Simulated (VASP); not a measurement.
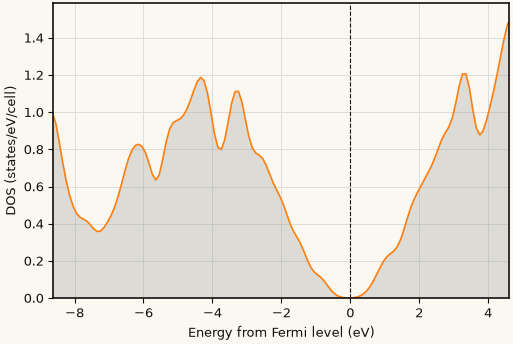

Density of states. Energies are counted from the Fermi level, put mid-gap where there is a gap. The DOS curve is built from the levels of the k mesh with Gaussians 0.55 eV wide, which also blur the band edges; ripples of that width can come from the mesh.

System: zincblende BP, space group F-43m (No. 216), 2 atoms in the primitive cell; cubic a = 4.521 Å.

VASP 6.6.1; PBE, VASP PAW PBE potentials, release 64 (B, P), no spin polarisation, no spin-orbit coupling, 10×10×10 k mesh, 520 eV cutoff, Gaussian smearing of 0.03 eV.

Q: Is there a gap at the Fermi level, and how wide?

A: There is a gap; over the k points computed it is 1.22 eV (indirect; the smallest direct gap on the k mesh is 3.42 eV).

LDA, GGA and most meta-GGA functionals understate gaps. The cell was derived from a database entry in an earlier step, so it needn't be the measured one.

Timing: the PBE band structure behind this (2 atoms in its input) took 17 s of wall time on one MPI rank of Intel Xeon Platinum 8259CL (Skylake/Cascade Lake). Command: `mpirun -np 1 vasp_std > vasp.out`. The host was shared with other jobs.
